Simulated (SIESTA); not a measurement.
# Nb: 7 runs along one coordinate

System: Nb (1 atom in the cell).
Method: Kohn-Sham DFT of a periodic cell, LDA, PseudoDojo 0.4 standard, converted to PSML, no spin polarisation (SIESTA 5.4.2).

The 7 runs differ only in the geometry, by an even scaling of the cell at fixed fractional positions. The structure derives from an entry of the Crystallography Open Database.

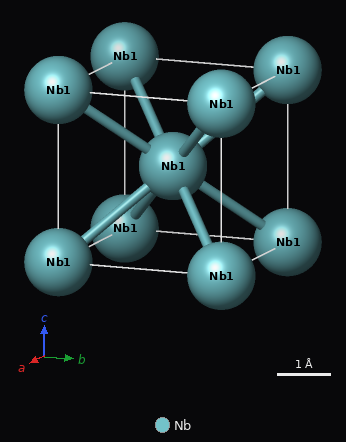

Figure 1. The structure of run 4 (ball-and-stick view of the cell 2 times as large as that of the calculation, set on its symmetry axes, seen slightly off an axis; atoms are numbered from 1 in the order of the input). An atom can appear more than once, as a periodic image.

## Input of run 4
```
SystemName                      Nb
SystemLabel                     Nb
NumberOfSpecies                 1
NumberOfAtoms                   1
%block ChemicalSpeciesLabel
  1  41 Nb
%endblock ChemicalSpeciesLabel

LatticeConstant                 1.0 Ang
%block LatticeVectors
    -1.6639500000     1.6639500000     1.6639500000
     1.6639500000    -1.6639500000     1.6639500000
     1.6639500000     1.6639500000    -1.6639500000
%endblock LatticeVectors
AtomicCoordinatesFormat         Fractional
%block AtomicCoordinatesAndAtomicSpecies
     0.0000000000     0.0000000000     0.0000000000  1  Nb
%endblock AtomicCoordinatesAndAtomicSpecies

%block kgrid.MonkhorstPack
   11   0   0  0.0
    0  11   0  0.0
    0   0  11  0.0
%endblock kgrid.MonkhorstPack
XC.Functional                   LDA
XC.Authors                      PW92
PAO.BasisSize                   DZP
PAO.EnergyShift                 0.003 Ry
Mesh.Cutoff                     800 Ry
OccupationFunction              FD
ElectronicTemperature           0.05 eV
MaxSCFIterations                120
SCF.MustConverge                false
SCF.Mixer.Method                Pulay
SCF.Mixer.Weight                0.25
SCF.Mixer.History               8
SCF.DM.Tolerance                5.0e-05
SCF.H.Tolerance                 1.0e-03 eV
WriteForces                     true
Charge.Mulliken                 end
%block PAO.Basis
  Nb 5
  n=4 0 2
    3.366 0.000
  n=5 0 2
    9.041 0.000
  n=4 1 2
    3.905 0.000
  n=5 1 1
    9.041
  n=4 2 2
    7.312 0.000
%endblock PAO.Basis
```

Command:
```bash
siesta < Nb.fdf > Nb.out 2>&1
```

Lattice vectors (Å) and fractional positions of run 4:
```
  -1.663950    1.663950    1.663950
   1.663950   -1.663950    1.663950
   1.663950    1.663950   -1.663950
Nb  0.000000  0.000000  0.000000
```

Run 6 differs from it as follows:
```diff
-    -1.6639500000     1.6639500000     1.6639500000
-     1.6639500000    -1.6639500000     1.6639500000
-     1.6639500000     1.6639500000    -1.6639500000
+    -1.6858465900     1.6858465900     1.6858465900
+     1.6858465900    -1.6858465900     1.6858465900
+     1.6858465900     1.6858465900    -1.6858465900
```

## Results, with one run withheld

```csv
run,volume per atom (Å³),"free energy per atom, from the lowest run given (meV)",pressure (GPa)
1,17.322,0.00,0.57
2,17.691,3.33,−3.35
3,18.060,15.25,−6.95
4,18.428,35.03,−10.21
5,18.797,61.95,−13.13
6,19.165,?,?
7,19.534,134.36,−18.16
```

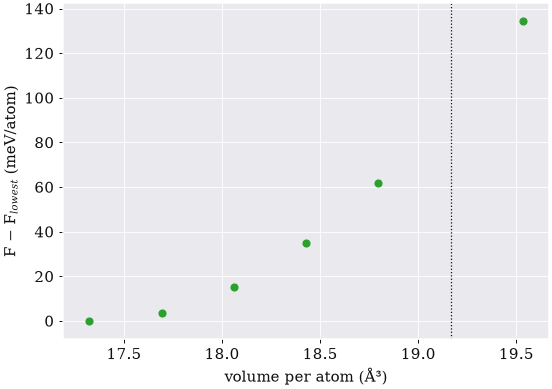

Figure 2. Free energy per atom of the runs given; the dotted line marks run 6.

Fit the runs given and predict run 6.

A cubic polynomial in V^(−2/3) (the Birch–Murnaghan form), fitted to the 6 runs given, misses them by at most 0.03 meV per atom. With x = V^(−2/3) − 0.14410 Å⁻², it reads F = 26.26 − 10618 x + 1.0749e+06 x² − 1.0442e+06 x³ (meV per atom). At run 6 it gives 95.19 meV per atom, and the run itself gives 95.29. The slope of the fit gives a pressure −dF/dV of −15.78 GPa there, and the run prints −15.78 GPa. The fit has its minimum at 17.374 Å³ per atom, where V d²F/dV² gives 193 GPa: the bulk modulus at this level, since symmetry fixes the shape and the positions.

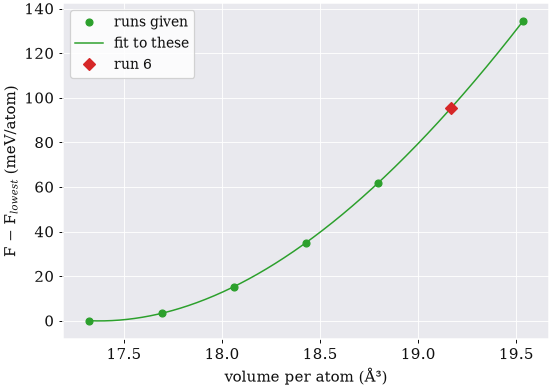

Figure 3. The fit and the withheld run.

## Some lines of the output (run 6)
```
[...]
outcell: Cell volume (Ang**3)        :     19.1652
stepf: Fermi-Dirac step function
siesta: Etot    =     -1695.496180
siesta: FreeEng =     -1695.505456
        iscf     Eharris(eV)        E_KS(eV)     FreeEng(eV)     dDmax    Ef(eV) dHmax(eV)
siesta: E_KS(eV) =            -1696.1317
siesta: E_KS - E_eggbox =     -1696.1317
siesta: Etot    =     -1696.131740
siesta: FreeEng =     -1696.146574
siesta:         Fermi =      -5.928281
siesta: Cell volume =         19.165235 Ang**3
    Orbital volume contribution        =           1.825555 eV
```

Notes: Points of doubt noted for this run: mulliken charges mean little with such far-reaching orbitals. With a small basis of atomic orbitals these values can differ much from converged plane-wave results.

Timing: 7 timed runs behind this (LDA single point) took 45 to 60 s of wall time each (median 53 s), on one thread of Arm Neoverse V1. The hosts were shared with other jobs.
